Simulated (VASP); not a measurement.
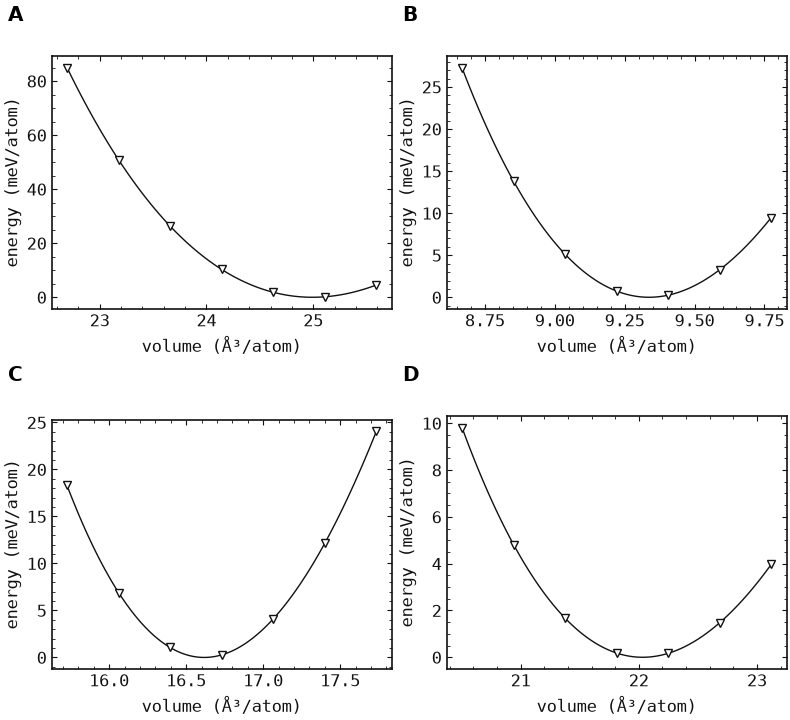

Each panel shows the energy against volume for one of these solids: MgO, Fm-3m (No. 225); NaCl, Fm-3m (No. 225); Te₂Pt, P-3m1 (No. 164); Ti, Fm-3m (No. 225).

How it was computed, with VASP 6.6.1: plane-wave DFT, no spin polarisation; energies at scaled volumes of the given cell, shape and fractions fixed, counted from the fit's minimum, third-order Birch-Murnaghan fit. Level: PBEsol.

Match the panels to the solids.

Answer. A is Te₂Pt (energy from 0.18 meV/atom to 84.97 meV/atom, V0 24.99 Å³/atom, B0 106 GPa); B is MgO (energy from 0.25 meV/atom to 27.30 meV/atom, V0 9.337 Å³/atom, B0 160 GPa); C is Ti (energy from 0.28 meV/atom to 24.04 meV/atom, V0 16.62 Å³/atom, B0 113 GPa); D is NaCl (energy from 0.17 meV/atom to 9.81 meV/atom, V0 22.03 Å³/atom, B0 25.9 GPa).

For Te₂Pt, limits of the calculation: spin-orbit coupling left out, heavy elements; the atomic fractions, and in a volume scan the shape, are frozen while scaling, which makes layered, chain and framework solids too stiff.

Wall times: PBEsol equation of state (24 runs), 6.9 s to 3.3 min each; PBEsol single point (4 runs), 8.1 to 28 s each. They ran on one MPI rank of various AMD EPYC and Intel Xeon processors. The times give a sense of scale, and aren't a controlled comparison. The hosts were shared with other jobs, which can slow a run.
